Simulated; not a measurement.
The input:

```
crystal:
  lattice:
    - [3.2517897414, 0.0, 0.0]
    - [0.0, 3.2517897414, 0.0]
    - [0.0, 0.0, 23.5035794827]
  atoms:
    - { symbol: Ti, position: [0.5, 0.5, 0.3616470422] }
    - { symbol: Ti, position: [0.0, 0.0, 0.4308235211] }
    - { symbol: Ti, position: [0.5, 0.5, 0.5] }
    - { symbol: Ti, position: [0.0, 0.0, 0.5691764789] }
    - { symbol: Ti, position: [0.5, 0.5, 0.6383529578] }
basis:
  ecutwfc: 500
kpoints:
  mp_grid: { grid: [9, 9, 1] }
hamiltonian:
  xc: r2scan
scf:
  occupations: { method: gaussian, width: 0.1 }
output:
  forces: true
  eigenvalues: true
  write_density: true
  write_potential: true
  elf: true
  volumetric_format: npy
relax:
  adjacent_minimum: "off"
  f_tol: 0.03
  max_steps: 70
  constraints: [{ sites: [0, 1] }]
efield:
  axis: 3
  dipole_correction: true
  ramp_width: 0.04
```

Command:
```bash
dft run input.yaml --threads 2 --pin off --max-ram 5120MiB --backend cpu --events-out ev --progress --plain --runs-dir out
```

What does the potential across the slab give for the work function?

The work function is 3.24 eV on the top face and 3.21 eV on the bottom face. The two vacuum levels nearly agree, so the slab has next to no dipole along its normal. The outermost atoms are 6.1 Å apart, which leaves 17.4 Å of vacuum in a cell 23.5 Å high.

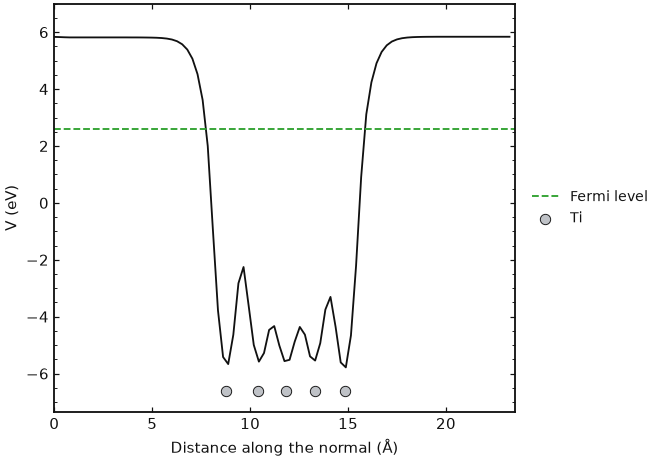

Plane-averaged electrostatic potential energy of an electron across the slab; circles at the bottom mark the heights of the atoms (positions after relaxation).

A run of the r2SCAN relaxation behind this (5 atoms in its input) took 86 s (wall time) on 2 threads of Intel Xeon Platinum 8375C (Ice Lake), with a peak memory of 1 GiB. The host was shared, and the program was a development build.
